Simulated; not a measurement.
## Nudged elastic band of C28H (part 3 of 3)

The same run, continued: C28H (defect cell, 29 atoms in the cell); DFT PBE, scalar-relativistic, plane waves, PAW, no spin polarisation; cutoff 420 eV, 4×4×4 k-mesh, Gaussian smearing of 0.1 eV. The structure derives from a Materials Project entry. It belongs to a series of runs on one base structure; here: climbing-image band for the jump of H by 2.02 A.

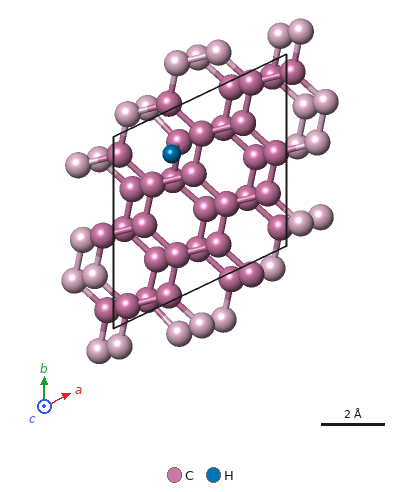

Fig. 1: The starting structure (ball-and-stick view of the cell of the calculation, along the c axis; neighbours outside the cell are drawn fainter).

Output, continued:
```
--- NEB band (7 images, 14 band iterations, 912 SCF iterations) ---
  forward barrier  = 0.778849 eV
  backward barrier = 0.778849 eV
  lagrangian_above_aufbau_ev (what the smearing adds, to first order; not taken off the barriers): saddle image -0.010810 eV, end points -0.020321 and -0.020321 eV
  climbing image's point = of an order that was not read
  energies are F+E_penalty+E_count in eV, relative to image 0
  image     s (Å)  Δ vs image 0  max|band force component| (eV/Å)
      0    0.0000      0.000000                                 —
      1    1.8210      0.002455                          5.262e-3
      2    3.6423      0.018023                          5.435e-3
  *   3    5.4631      0.778849                          2.110e-2
      4    7.2615      0.018996                          1.011e-2
      5    9.0603      0.002532                          2.191e-3
      6   10.8588     -0.000000                                 —
  climbing-image geometry (image 3):
  cell:  # Å, volume = 316.2749 Å³
    - [-4.9330325621, -4.2721315165, 0.0]
    - [1.2332581405, -6.4081972747, 0.0]
    - [-1.2332581405, -3.5601095971, 8.5756696909]
  atoms:
    - { symbol: C, position: [0.6926047038192332, 0.9785751862541829, 0.7072660361416059] }
    - { symbol: C, position: [0.8364489032027032, 0.551377540211258, 0.7034747444046299] }
    - { symbol: C, position: [0.41110249206747523, 0.8417235714067302, 0.6961976727091868] }
    - { symbol: C, position: [0.5557683376161437, 0.4079998252409989, 0.6961930590877468] }
    - { symbol: C, position: [0.12200240729915279, 0.6970764100823907, 0.6962047495756851] }
    - { symbol: C, position: [0.26541112949556067, 0.2657115091403026, 0.7035229275573324] }
    - { symbol: C, position: [-0.020263903029193425, 0.12239315664174005, 0.7035212719277537] }
    - { symbol: C, position: [0.37045513926550266, 0.6565008301899109, 0.6735419506903293] }
    - { symbol: C, position: [0.5038135025057306, 0.2178786323782559, 0.7033863212053897] }
    - { symbol: C, position: [0.07389342408709895, 0.5048035270363199, 0.7024384612482042] }
    - { symbol: C, position: [0.21885161863781633, 0.0758978464437978, 0.7024286063865803] }
    - { symbol: C, position: [0.7899363981275388, 0.35987622902877103, 0.7023832342711587] }
    - { symbol: C, position: [-0.06811339004070668, 0.9319507682809206, 0.7034250262046584] }
    - { symbol: C, position: [0.6460100016978996, 0.7897811052357414, 0.7033564576728837] }
    - { symbol: C, position: [1.0657342018232088, 0.06889558336129328, 0.29762367176729954] }
    - { symbol: C, position: [0.2096603313307972, 0.6390065121289145, 0.29665776079324374] }
    - { symbol: C, position: [0.7817870666512571, 0.9240439881083007, 0.29749951308941003] }
    - { symbol: C, position: [0.9238076485031406, 0.4968017390896363, 0.2965305531258901] }
    - { symbol: C, position: [0.48525647812638756, 0.7723279768449204, 0.32633917432004256] }
    - { symbol: C, position: [0.6367617067631784, 0.35288550107307076, 0.2976364018668052] }
    - { symbol: C, position: [0.35182889487182534, 0.2108611280550195, 0.2966904235357788] }
    - { symbol: C, position: [0.7337792733769983, 0.731744919690043, 0.30365661698755375] }
    - { symbol: C, position: [0.8759018524752522, 0.30638096429269535, 0.2964845990545385] }
    - { symbol: C, position: [0.44453704853452025, 0.5870937691412123, 0.3038486468986832] }
    - { symbol: C, position: [0.5902206645718826, 0.16307746619755367, 0.2965212187298002] }
    - { symbol: C, position: [0.1630873039278466, 0.45018485336607217, 0.29276288284078883] }
    - { symbol: C, position: [0.2998829506054939, 0.0207398041253921, 0.3038436131168429] }
    - { symbol: C, position: [1.0192246767746462, 0.8774135442765751, 0.29648529346347036] }
    - { symbol: H, position: [0.4282286853616094, 0.7142908614779763, 0.5000791113267076] }
```

The last band as extended XYZ (Å, eV, eV/Å):
```
29
Lattice="-4.9330 -4.2721 0.0000 1.2333 -6.4082 0.0000 -1.2333 -3.5601 8.5757" Properties=species:S:1:pos:R:3:forces:R:3 image=0 energy=-7040.76907
C    -3.6996  -12.1046    6.4552   -0.0003   0.0007   0.0005
C    -4.9329   -9.9682    6.4554    0.0002   0.0001   0.0001
C    -2.4668   -9.9686    6.4552    0.0004  -0.0003   0.0001
C    -3.7001   -7.8323    6.4554   -0.0003   0.0004   0.0002
C    -1.2333   -7.8323    6.4522    0.0004   0.0003  -0.0010
C    -2.4666   -5.6960    6.4552   -0.0001  -0.0008   0.0000
C    -1.2332   -3.5604    6.4554   -0.0002  -0.0003   0.0003
C    -2.4672   -8.5447    6.4543    0.0011   0.0004   0.0007
C    -3.6998   -6.4083    6.4551    0.0002   0.0006   0.0001
C    -1.2333   -6.4076    6.4543   -0.0002  -0.0014   0.0007
C    -2.4666   -4.2722    6.4551   -0.0001   0.0007   0.0003
C    -4.9331   -8.5444    6.4557   -0.0003   0.0001   0.0001
C     0.0005   -8.5447    6.4543   -0.0007   0.0007   0.0003
C    -3.6999  -10.6805    6.4551   -0.0001  -0.0011   0.0002
C    -4.9207   -5.7006    2.0858    0.0005  -0.0006  -0.0007
C    -0.0005   -5.6848    2.0625    0.0009  -0.0006  -0.0010
C    -2.4775   -9.9595    2.0858   -0.0012   0.0005  -0.0008
C    -3.6949   -7.8289    2.0624   -0.0001   0.0016  -0.0004
C    -1.2287   -7.8233    2.4389   -0.0018  -0.0014   0.0016
C    -2.4544   -5.6738    2.0859    0.0005  -0.0002  -0.0001
C    -1.2241   -3.5480    2.0625   -0.0004  -0.0006  -0.0003
C    -2.4917   -8.5535    2.1284   -0.0004  -0.0003  -0.0009
C    -3.6914   -6.4018    2.0805    0.0003  -0.0020   0.0000
C    -1.2296   -6.3645    2.1285   -0.0019   0.0012  -0.0003
C    -2.4617   -4.2586    2.0805    0.0008   0.0011  -0.0003
C     0.0045   -4.2632    2.0186    0.0006   0.0007   0.0012
C    -1.1983   -2.1438    2.1284    0.0012  -0.0003   0.0003
C    -3.6994  -10.6735    2.0805   -0.0002   0.0001   0.0009
H    -1.2291   -7.8236    3.5685    0.0012   0.0007  -0.0018
29
Lattice="-4.9330 -4.2721 0.0000 1.2333 -6.4082 0.0000 -1.2333 -3.5601 8.5757" Properties=species:S:1:pos:R:3:forces:R:3 image=1 energy=-7040.76661
C    -3.4024  -11.9366    6.4466   -0.0005  -0.0002   0.0005
C    -4.6357   -9.8004    6.4468   -0.0006  -0.0001   0.0005
C    -2.1695   -9.8009    6.4469   -0.0003  -0.0002   0.0006
C    -3.4030   -7.6643    6.4471   -0.0005  -0.0004   0.0006
C    -0.9357   -7.6643    6.4450   -0.0004  -0.0001   0.0006
C    -2.1693   -5.5283    6.4467   -0.0003  -0.0002   0.0005
C    -0.9360   -3.3925    6.4468   -0.0003  -0.0003   0.0005
C    -2.1697   -8.3767    6.4462   -0.0003  -0.0002   0.0003
C    -3.4025   -6.2403    6.4469   -0.0002  -0.0004   0.0005
C    -0.9359   -6.2399    6.4462   -0.0004  -0.0004   0.0004
C    -2.1693   -4.1044    6.4466   -0.0005  -0.0002   0.0006
C    -4.6359   -8.3765    6.4471   -0.0002  -0.0001   0.0005
C     0.2977   -8.3767    6.4462   -0.0006  -0.0003   0.0004
C    -3.4027  -10.5126    6.4469   -0.0003  -0.0001   0.0005
C    -5.2110   -5.8667    2.1131    0.0004   0.0001  -0.0004
C    -0.2908   -5.8509    2.0901   -0.0001   0.0008  -0.0004
C    -2.7679  -10.1256    2.1136    0.0001   0.0005  -0.0005
C    -3.9852   -7.9949    2.0903    0.0002  -0.0006  -0.0005
C    -1.5190   -7.9893    2.4657   -0.0005  -0.0004  -0.0056
C    -2.7447   -5.8398    2.1130    0.0006   0.0002  -0.0005
C    -1.5145   -3.7141    2.0897    0.0011   0.0003  -0.0004
C    -2.7820   -8.7195    2.1562    0.0010   0.0009  -0.0005
C    -3.9817   -6.5678    2.1080    0.0003   0.0004  -0.0005
C    -1.5199   -6.5305    2.1554    0.0005  -0.0001   0.0000
C    -2.7520   -4.4246    2.1079    0.0003   0.0000  -0.0006
C    -0.2858   -4.4292    2.0464    0.0003   0.0002  -0.0002
C    -1.4885   -2.3098    2.1552   -0.0001   0.0002   0.0000
C    -3.9897  -10.8395    2.1082    0.0007   0.0003  -0.0005
H    -1.5183   -7.9891    3.5949    0.0007   0.0004   0.0036
29
Lattice="-4.9330 -4.2721 0.0000 1.2333 -6.4082 0.0000 -1.2333 -3.5601 8.5757" Properties=species:S:1:pos:R:3:forces:R:3 image=2 energy=-7040.75104
C    -3.1284  -11.7767    6.3271   -0.0010  -0.0007   0.0061
C    -4.3617   -9.6405    6.3273   -0.0014  -0.0014   0.0071
C    -1.8953   -9.6415    6.3285   -0.0010  -0.0007   0.0093
C    -3.1292   -7.5041    6.3285   -0.0007  -0.0004   0.0094
C    -0.6612   -7.5042    6.3285   -0.0011  -0.0007   0.0096
C    -1.8951   -5.3686    6.3273   -0.0009  -0.0001   0.0069
C    -0.6620   -3.2325    6.3273   -0.0011  -0.0007   0.0070
C    -1.8953   -8.2167    6.3284    0.0006   0.0002   0.0117
C    -3.1285   -6.0802    6.3276    0.0001   0.0002   0.0069
C    -0.6617   -6.0802    6.3275    0.0014   0.0009   0.0066
C    -1.8951   -3.9448    6.3274    0.0010   0.0004   0.0070
C    -4.3620   -8.2166    6.3274    0.0005   0.0006   0.0071
C     0.5717   -8.2168    6.3277    0.0011   0.0012   0.0065
C    -3.1288  -10.3529    6.3276    0.0011   0.0005   0.0069
C    -5.4794   -6.0252    2.2446    0.0007   0.0008  -0.0067
C    -0.5593   -6.0092    2.2219   -0.0007   0.0005  -0.0069
C    -3.0365  -10.2841    2.2446   -0.0006  -0.0008  -0.0065
C    -4.2539   -8.1532    2.2218   -0.0015  -0.0031  -0.0068
C    -1.7876   -8.1478    2.5912    0.0006   0.0002  -0.0096
C    -3.0133   -5.9981    2.2446    0.0004   0.0007  -0.0072
C    -1.7831   -3.8727    2.2219    0.0023   0.0012  -0.0075
C    -3.0507   -8.8781    2.2852    0.0031   0.0030  -0.0041
C    -4.2502   -6.7263    2.2396   -0.0019   0.0011  -0.0068
C    -1.7885   -6.6889    2.2854    0.0007  -0.0022  -0.0055
C    -3.0206   -4.5831    2.2397   -0.0009  -0.0004  -0.0069
C    -0.5544   -4.5877    2.1794    0.0012   0.0001  -0.0067
C    -1.7569   -2.4683    2.2853   -0.0033  -0.0006  -0.0055
C    -4.2583  -10.9980    2.2396    0.0005  -0.0001  -0.0063
H    -1.7878   -8.1480    3.7204    0.0008   0.0005  -0.0149
29
Lattice="-4.9330 -4.2721 0.0000 1.2333 -6.4082 0.0000 -1.2333 -3.5601 8.5757" Properties=species:S:1:pos:R:3:forces:R:3 image=3 energy=-7039.99022
C    -3.0820  -11.7477    6.0653    0.0002  -0.0015  -0.0018
C    -4.3138   -9.6112    6.0328    0.0016  -0.0008   0.0022
C    -1.8485   -9.6288    5.9704    0.0021  -0.0007   0.0046
C    -3.0970   -7.4674    5.9703    0.0061   0.0017   0.0043
C    -0.6008   -7.4668    5.9704    0.0010   0.0009   0.0107
C    -1.8492   -5.3412    6.0332   -0.0001   0.0000   0.0005
C    -0.6167   -3.2024    6.0332   -0.0026  -0.0022   0.0006
C    -1.8485   -8.1875    5.7761   -0.0136  -0.0060  -0.0123
C    -3.0841   -6.0527    6.0320   -0.0021   0.0032  -0.0005
C    -0.6083   -6.0513    6.0239    0.0045   0.0014  -0.0039
C    -1.8523   -3.9221    6.0238    0.0004   0.0007  -0.0003
C    -4.3192   -8.1814    6.0234   -0.0025   0.0005   0.0017
C     0.6178   -8.1854    6.0323    0.0032   0.0021  -0.0053
C    -3.0802  -10.3249    6.0318    0.0017   0.0012  -0.0005
C    -5.5394   -6.0540    2.5523    0.0065   0.0066  -0.0011
C    -0.6121   -6.0467    2.5440    0.0018   0.0025   0.0004
C    -3.0839  -10.3205    2.5513   -0.0096   0.0041   0.0041
C    -4.3102   -8.1859    2.5429   -0.0072  -0.0148   0.0050
C    -1.8438   -8.1841    2.7986   -0.0046  -0.0052  -0.0018
C    -3.0730   -6.0413    2.5524   -0.0040  -0.0032  -0.0021
C    -1.8414   -3.9105    2.5443    0.0027  -0.0071  -0.0020
C    -3.0918   -8.9050    2.6041    0.0219   0.0137  -0.0041
C    -4.3086   -6.7608    2.5426   -0.0001   0.0004  -0.0002
C    -1.8436   -6.7431    2.6057   -0.0057   0.0035  -0.0054
C    -3.0761   -4.6222    2.5429   -0.0011   0.0018  -0.0009
C    -0.6104   -4.6239    2.5106    0.0049   0.0086   0.0023
C    -1.8285   -2.4958    2.6057   -0.0099  -0.0079  -0.0051
C    -4.3114  -11.0324    2.5426   -0.0028  -0.0081  -0.0008
H    -1.8483   -8.1871    4.2885    0.0071   0.0043   0.0117
29
Lattice="-4.9330 -4.2721 0.0000 1.2333 -6.4082 0.0000 -1.2333 -3.5601 8.5757" Properties=species:S:1:pos:R:3:forces:R:3 image=4 energy=-7040.75007
C    -3.1390  -11.7845    6.3917    0.0006   0.0022   0.0076
C    -4.3681   -9.6463    6.3314   -0.0012  -0.0016   0.0071
C    -1.9048   -9.6834    6.2864   -0.0024   0.0029   0.0057
C    -3.1697   -7.4955    6.2864    0.0018  -0.0027   0.0060
C    -0.6429   -7.4942    6.2855    0.0038   0.0025   0.0073
C    -1.9059   -5.3809    6.3319   -0.0013   0.0004   0.0067
C    -0.6763   -3.2376    6.3317   -0.0008   0.0007   0.0069
C    -1.9059   -8.2244    5.9806   -0.0007  -0.0012   0.0143
C    -3.1435   -6.0912    6.3497   -0.0042  -0.0023   0.0067
C    -0.6568   -6.0881    6.3264   -0.0005   0.0016   0.0070
C    -1.9133   -3.9659    6.3270    0.0004  -0.0016   0.0064
C    -4.3803   -8.2109    6.3267    0.0003   0.0027   0.0077
C     0.5605   -8.2188    6.3491   -0.0006  -0.0034   0.0074
C    -3.1341  -10.3629    6.3493    0.0016  -0.0021   0.0081
C    -5.4955   -6.0184    2.2528    0.0005   0.0022  -0.0072
C    -0.5625   -6.0182    2.2527    0.0009  -0.0016  -0.0072
C    -3.0295  -10.2909    2.2528   -0.0006   0.0011  -0.0075
C    -4.2630   -8.1543    2.2526    0.0003  -0.0008  -0.0073
C    -1.7960   -8.1544    2.2518    0.0003   0.0004  -0.0124
C    -3.0294   -6.0181    2.2529   -0.0010  -0.0004  -0.0073
C    -1.7959   -3.8827    2.2526   -0.0029  -0.0008  -0.0071
C    -3.0301   -8.8669    2.2518    0.0022   0.0008  -0.0098
C    -4.2624   -6.7303    2.2529    0.0003  -0.0006  -0.0069
C    -1.7959   -6.7296    2.2517   -0.0008   0.0013  -0.0100
C    -3.0294   -4.5943    2.2530    0.0012   0.0006  -0.0070
C    -0.5628   -4.5944    2.2532    0.0004   0.0010  -0.0061
C    -1.7953   -2.4587    2.2517    0.0006  -0.0019  -0.0100
C    -4.2626  -11.0027    2.2530   -0.0001  -0.0004  -0.0069
H    -1.9069   -8.2250    4.8516    0.0016   0.0008   0.0081
29
Lattice="-4.9330 -4.2721 0.0000 1.2333 -6.4082 0.0000 -1.2333 -3.5601 8.5757" Properties=species:S:1:pos:R:3:forces:R:3 image=5 energy=-7040.76653
C    -3.4027  -11.9405    6.5278   -0.0004  -0.0002   0.0003
C    -4.6319   -9.8024    6.4660   -0.0004  -0.0002   0.0006
C    -2.1686   -9.8392    6.4188   -0.0004   0.0002  -0.0001
C    -3.4333   -7.6517    6.4190    0.0001  -0.0004  -0.0001
C    -0.9065   -7.6502    6.4180   -0.0010  -0.0007   0.0002
C    -2.1698   -5.5369    6.4663   -0.0003  -0.0002   0.0006
C    -0.9401   -3.3937    6.4662   -0.0004  -0.0003   0.0006
C    -2.1696   -8.3804    6.1085    0.0002   0.0002   0.0025
C    -3.4073   -6.2475    6.4845   -0.0008  -0.0002   0.0005
C    -0.9207   -6.2441    6.4606   -0.0002  -0.0004   0.0006
C    -2.1771   -4.1218    6.4612   -0.0005  -0.0002   0.0005
C    -4.6439   -8.3670    6.4611   -0.0005  -0.0001   0.0005
C     0.2966   -8.3748    6.4839   -0.0002   0.0002   0.0005
C    -3.3977  -10.5189    6.4841   -0.0002  -0.0006   0.0004
C    -5.2269   -5.8612    2.1302    0.0004   0.0002  -0.0005
C    -0.2938   -5.8611    2.1304    0.0005   0.0003  -0.0005
C    -2.7606  -10.1339    2.1310    0.0003   0.0004  -0.0005
C    -3.9942   -7.9970    2.1311    0.0004   0.0002  -0.0005
C    -1.5268   -7.9970    2.1310    0.0003   0.0002  -0.0003
C    -2.7605   -5.8612    2.1307    0.0006   0.0003  -0.0006
C    -1.5272   -3.7252    2.1304    0.0004   0.0003  -0.0005
C    -2.7607   -8.7094    2.1322    0.0003   0.0001  -0.0006
C    -3.9937   -6.5731    2.1305    0.0003   0.0002  -0.0006
C    -1.5270   -6.5728    2.1303    0.0003   0.0003  -0.0007
C    -2.7605   -4.4373    2.1306    0.0003   0.0002  -0.0006
C    -0.2941   -4.4371    2.1306    0.0004   0.0002  -0.0006
C    -1.5267   -2.3012    2.1302    0.0005   0.0003  -0.0007
C    -3.9938  -10.8455    2.1304    0.0004   0.0003  -0.0006
H    -2.1703   -8.3807    4.9792   -0.0005  -0.0003   0.0003
29
Lattice="-4.9330 -4.2721 0.0000 1.2333 -6.4082 0.0000 -1.2333 -3.5601 8.5757" Properties=species:S:1:pos:R:3:forces:R:3 image=6 energy=-7040.76907
C    -3.6898  -12.1038    6.5571    0.0009  -0.0001  -0.0012
C    -4.9189   -9.9657    6.4951    0.0013  -0.0001   0.0003
C    -2.4557  -10.0025    6.4473    0.0003  -0.0012  -0.0003
C    -3.7203   -7.8150    6.4473   -0.0005   0.0002   0.0009
C    -1.1936   -7.8136    6.4472    0.0001   0.0022   0.0003
C    -2.4568   -5.7002    6.4952   -0.0015  -0.0013   0.0000
C    -1.2271   -3.5570    6.4952    0.0000   0.0002  -0.0009
C    -2.4565   -8.5437    6.1368   -0.0022   0.0009  -0.0016
C    -3.6944   -6.4108    6.5132    0.0014   0.0009   0.0004
C    -1.2078   -6.4075    6.4898    0.0001  -0.0005   0.0001
C    -2.4642   -4.2850    6.4899   -0.0002  -0.0007   0.0007
C    -4.9309   -8.5304    6.4898   -0.0001   0.0013   0.0008
C     0.0096   -8.5381    6.5132   -0.0001  -0.0011   0.0010
C    -3.6848  -10.6822    6.5132   -0.0007   0.0000   0.0003
C    -4.9331   -5.6962    2.1200   -0.0001   0.0002  -0.0001
C    -0.0001   -5.6961    2.1206    0.0006   0.0005  -0.0003
C    -2.4667   -9.9690    2.1214    0.0003   0.0010  -0.0003
C    -3.7005   -7.8319    2.1214    0.0010  -0.0008  -0.0007
C    -1.2328   -7.8319    2.1214   -0.0013  -0.0005  -0.0007
C    -2.4666   -5.6963    2.1206    0.0006   0.0001  -0.0001
C    -1.2334   -3.5601    2.1206   -0.0010  -0.0005  -0.0002
C    -2.4666   -8.5443    2.1234    0.0005  -0.0002   0.0010
C    -3.7000   -6.4080    2.1203    0.0002   0.0005  -0.0002
C    -1.2332   -6.4080    2.1205   -0.0008  -0.0003   0.0000
C    -2.4666   -4.2724    2.1205    0.0004   0.0006  -0.0005
C    -0.0004   -4.2721    2.1205    0.0000  -0.0005  -0.0001
C    -1.2331   -2.1361    2.1203    0.0002  -0.0001  -0.0001
C    -3.7000  -10.6805    2.1203   -0.0004   0.0001  -0.0003
H    -2.4569   -8.5435    5.0072    0.0012  -0.0007   0.0019
```

Run time: a run of the PBE path search behind this (29 atoms in its input) needed 40 min on 4 threads of AMD EPYC 7R13 (Zen 3), with a peak memory of 4 GiB. The command was `dft run input.yaml --threads 4 --pin off --max-ram 8192MiB --backend cpu --events-out ev --progress --plain --runs-dir out`. The host was shared, and the program was a development build.
